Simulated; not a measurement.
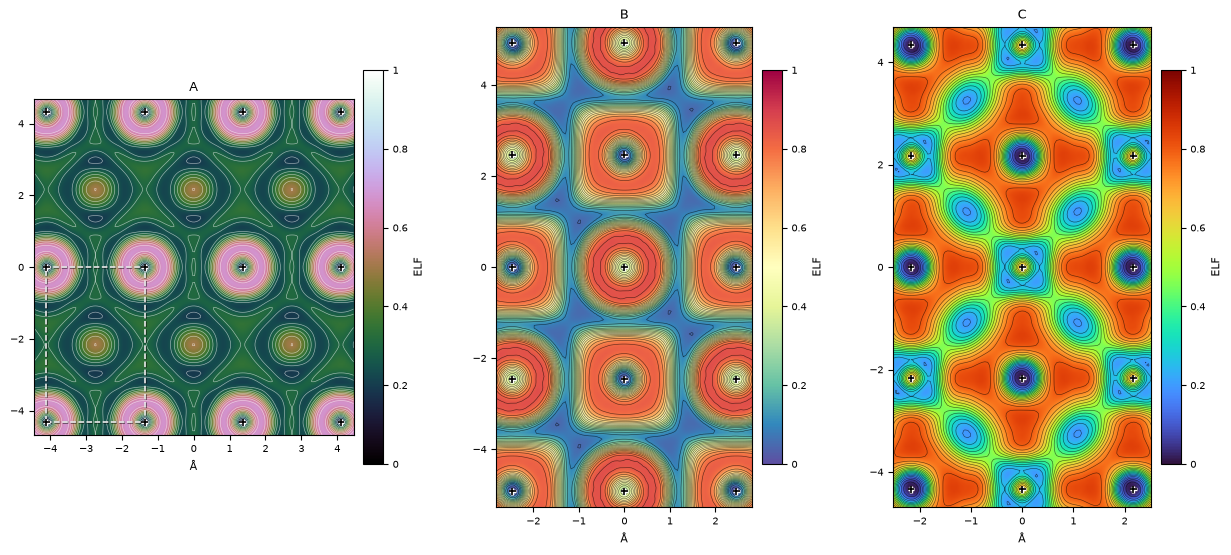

The electron localisation function of 3 systems, each on a plane through atoms (crosses mark nuclei in the plane).

Level of theory: DFT, PAW plane waves, r2SCAN.

System 1: Ru, the (100) plane of the conventional cell. Space group P6₃/mmc; built by placing these elements on a known structure type; computed pressure about −12 GPa in this cell; computed without spin polarisation.

```
Ru
1.0
     2.73657    0.00000    0.00000
    -1.36828    2.36994    0.00000
     0.00000    0.00000    4.32360
Ru
2
Cartesian
  0.0000 1.5800 3.2427
  1.3683 0.7900 1.0809
```

System 2: SiC, the (100) plane of the conventional cell. Space group Fm-3m; built by placing these elements on a known structure type; computed pressure about −35 GPa in this cell.

System 3: YN, the (100) plane of the conventional cell. Space group Fm-3m; computed pressure about −3 GPa in this cell.

```
CELL_PARAMETERS angstrom
4.92546 0.00000 0.00000
0.00000 4.92546 0.00000
0.00000 0.00000 4.92546
ATOMIC_POSITIONS crystal
Y 0.00000 0.00000 0.00000
Y 0.50000 0.50000 0.00000
Y 0.50000 0.00000 0.50000
Y 0.00000 0.50000 0.50000
N 0.50000 0.00000 0.00000
N 0.00000 0.50000 0.00000
N 0.00000 0.00000 0.50000
N 0.50000 0.50000 0.50000
```

Which map belongs to which system?

Panel A is system 1, Ru: the plane holds Ru. Ru–Ru (2.74 Å): the ELF is about 0.30 at the midpoint. Panel B is system 3, YN: the plane holds Y and N. Y–N (2.46 Å): the ELF peaks at about 0.80 in the valence shell of N, 0.7 Å from its nucleus, and drops to about 0.15 between the two atoms; a closed-shell, largely ionic contact. Panel C is system 2, SiC: the plane holds Si and C. Si–C (2.17 Å): the ELF peaks at about 0.85 between the atoms.

Run times: 3 timed runs behind this (inputs of 2 atoms) took 13 to 20 s of wall time each, on one thread of Intel Xeon Platinum 8488C (Sapphire Rapids). Launch command: `dft run input.yaml --threads 1 --pin off --max-ram 2560MiB --backend cpu --events-out ev --progress --plain --runs-dir out`. The hosts were shared, so the times are rough. The program was a development build.
